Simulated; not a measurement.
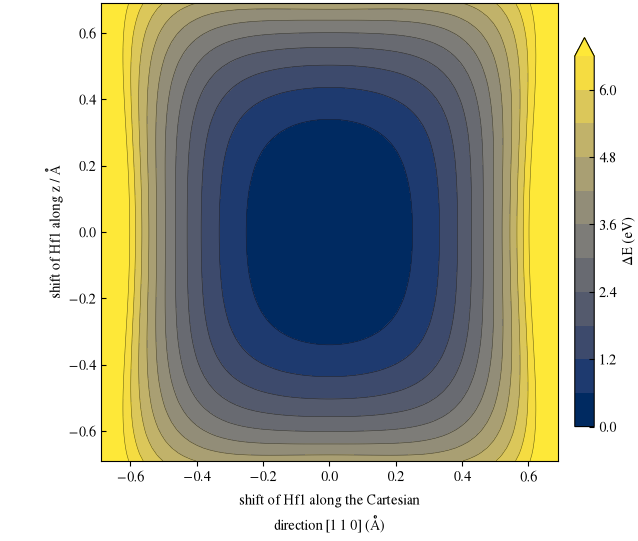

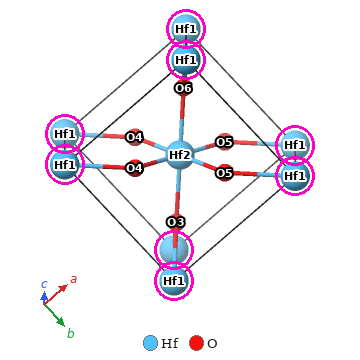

Energy landscape of HfO2 (P4_2/mnm, No. 136; 6 atoms in the cell). One atom moved over a plane, all else fixed (x along [1 0 0], y along [0 1 0], z along [0 0 1] of the conventional cell). Coordinates scanned: (1) shift of Hf1 along the Cartesian direction [1 1 0]; (2) shift of Hf1 along z. Nothing is relaxed (all other atoms fixed). Grid: 9 × 9 points; 25 points were computed and 56 follow by symmetry. Points are written as (first, second). All energies are given in eV per cell relative to the lowest grid point. The calculation used an electronic-structure code, DFT PBE, scalar-relativistic, plane waves, PAW. Settings: cutoff 420 eV, k-mesh 6×6×8 in the order of the run's cell vectors, gaussian smearing 0.05 eV, no spin polarisation.

The picture shows filled contours, one colour for all values above the top of the scale. Between grid points the surface is interpolated. The second picture is the structure at the lowest point

**Summarise what can be read from the map.**

The lowest grid point is at (0.000 Å, 0.000 Å). It is the only kind of minimum in the scanned range. The highest grid point, (−0.690 Å, 0.000 Å), lies 10.6 eV above the lowest. Fitted over the points near the minimum, the curvatures are about 6.2 and 15 eV/Å² along the soft and the stiff direction. The gap on the k-mesh is 3.9 eV at the lowest point and runs from 1.2 to 4.4 eV over the map.

The input of one point:

```yaml
crystal:
  lattice:
    - [4.8812946518, 0.0, 0.0]
    - [0.0, 4.8812946518, 0.0]
    - [0.0, 0.0, 3.238027612]
  atoms:
    - { symbol: Hf, position: [0.0, 0.0, 0.0] }
    - { symbol: Hf, position: [0.5, 0.5, 0.5] }
    - { symbol: O, position: [0.1948368017, 0.8051631983, 0.5] }
    - { symbol: O, position: [0.3051631983, 0.3051631983, 0.0] }
    - { symbol: O, position: [0.6948368017, 0.6948368017, 0.0] }
    - { symbol: O, position: [0.8051631983, 0.1948368017, 0.5] }
basis:
  ecutwfc: 420
kpoints:
  mp_grid: { grid: [6, 6, 8] }
hamiltonian:
  xc: pbe
  pseudopotentials: { kind: paw, paw: { folder: soft_1 } }
scf:
  occupations: { method: gaussian, width: 0.05 }
output:
  forces: true
  stress: true
  eigenvalues: true
  write_density: true
  write_potential: true
  elf: true
  volumetric_format: npy
```

Each point was launched as `dft run input.yaml --threads 2 --pin off --max-ram 4096MiB --backend cpu --events-out ev --progress --plain --runs-dir out`. The whole map (25 points run) took 17 min on 2 threads of Arm Neoverse N1, on a shared host.
